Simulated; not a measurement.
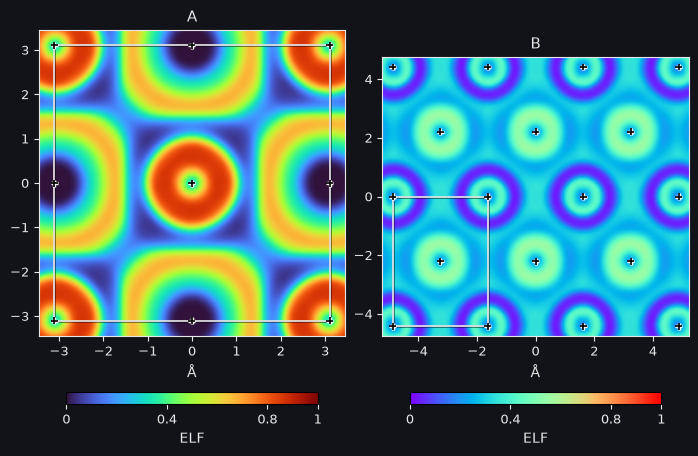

The ELF of 2 systems, each on a plane through atoms (crosses mark nuclei in the plane).

Level of theory: DFT r2SCAN, scalar-relativistic, plane waves, PAW.

System 1: MgPd, the (011̄) plane of the conventional cell. Space group P4/mmm.

```
CELL_PARAMETERS angstrom
3.24906 0.00000 0.00000
0.00000 3.24906 0.00000
0.00000 0.00000 2.98914
ATOMIC_POSITIONS crystal
Mg 0.00000 0.00000 0.00000
Pd 0.50000 0.50000 0.50000
```

System 2: YSb, the (100) plane of the conventional cell. Space group Fm-3m.

```yaml
crystal:
  lattice:
    - [6.20939, 0.00000, 0.00000]
    - [0.00000, 6.20939, 0.00000]
    - [0.00000, 0.00000, 6.20939]
  atoms:
    - { symbol: Y, position: [0.50000, 0.00000, 0.00000] }
    - { symbol: Y, position: [0.00000, 0.50000, 0.00000] }
    - { symbol: Y, position: [0.00000, 0.00000, 0.50000] }
    - { symbol: Y, position: [0.50000, 0.50000, 0.50000] }
    - { symbol: Sb, position: [0.00000, 0.00000, 0.00000] }
    - { symbol: Sb, position: [0.50000, 0.50000, 0.00000] }
    - { symbol: Sb, position: [0.50000, 0.00000, 0.50000] }
    - { symbol: Sb, position: [0.00000, 0.50000, 0.50000] }
```

**Which map belongs to which system?**

Panel A is system 2, YSb: the plane holds Y and Sb. Y–Sb (3.10 Å): the ELF peaks at about 0.65 in the valence shell of Sb, 1.4 Å from its nucleus, and drops to about 0.20 between the two atoms. Panel B is system 1, MgPd: the plane holds Mg and Pd. Mg–Pd (2.74 Å): the ELF is about 0.30 at the midpoint; no shared electron pair shows on this line.

Wall-clock times with 2 atoms in the input: r2SCAN single point, 31 s on one thread of Arm Neoverse V1; r2SCAN cell relaxation, 1.7 min on one thread of Intel Xeon at 2.5 GHz (Skylake/Cascade Lake). Launch command: `dft run input.yaml --threads 1 --pin off --max-ram 2560MiB --backend cpu --events-out ev --progress --plain --runs-dir out`. The times give a sense of scale, and aren't a controlled comparison. The hosts were shared, so the times are rough. The program was a development build.
